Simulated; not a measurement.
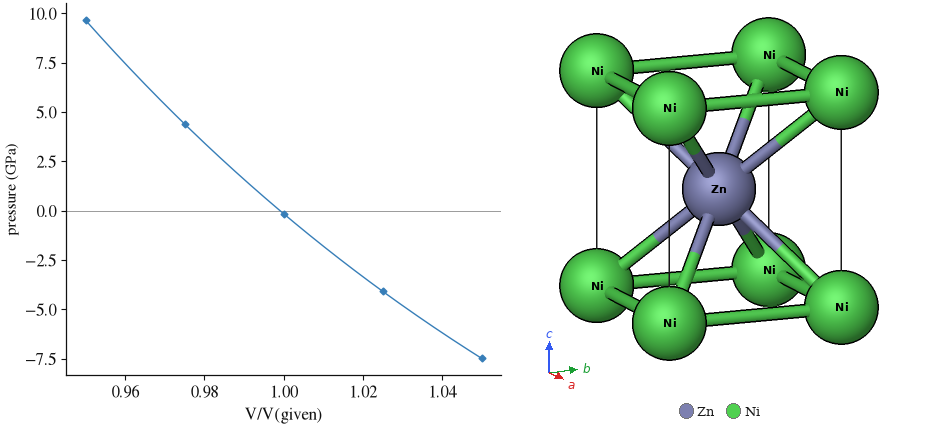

Plotted: pressure against V/V(given) for ZnNi, space group P4/mmm (No. 123). The conventional cell is drawn beside the plot.

Starting cell:
```
CELL_PARAMETERS angstrom
2.69658 0.00000 0.00000
0.00000 2.69658 0.00000
0.00000 0.00000 3.18195
ATOMIC_POSITIONS crystal
Zn 0.50000 0.50000 0.50000
Ni 0.00000 0.00000 0.00000
```

Method: periodic Kohn-Sham DFT of a crystal at fixed atoms, scaled to the stated factor times the given cell; pressure positive in compression. Level: r2SCAN.

- method: frozen-core PAW
- relativity: scalar
- k mesh: 12×12×10
- occupations: Fermi–Dirac
- smearing width: 0.03 eV
- wave cutoff: 500 eV
- PAW set: soft_2

V(given) is 11.57 Å³/atom.

From this curve and the settings, what does the calculation give for the largest field gradient Vzz at the same points?

The largest field gradient Vzz falls from 1.616 1e21 V/m² at V/V(given) 0.950 to 1.252 1e21 V/m² at 1.050.

```json
{"V/V(given)": "0.950", "largest field gradient Vzz (1e21 V/m²)": "1.616"}
{"V/V(given)": "0.975", "largest field gradient Vzz (1e21 V/m²)": "1.510"}
{"V/V(given)": "1.000", "largest field gradient Vzz (1e21 V/m²)": "1.422"}
{"V/V(given)": "1.025", "largest field gradient Vzz (1e21 V/m²)": "1.326"}
{"V/V(given)": "1.050", "largest field gradient Vzz (1e21 V/m²)": "1.252"}
```

Note: PAW files made with PBE; no gap: field gradients move with the k mesh; run without spin, though Ni often carries a moment; shape and atomic fractions are frozen while scaling, which makes layered, chain and framework solids too stiff.

Time and hardware: 5 timed runs behind this (inputs of 2 atoms) took 13 to 35 s of wall time each (median 14 s), on one thread of Arm Neoverse V1. Launch command: `dft run input.yaml --threads 1 --pin off --max-ram 2048MiB --backend cpu --events-out ev --progress --plain --runs-dir out`. The hosts were shared, and the program was a development build.
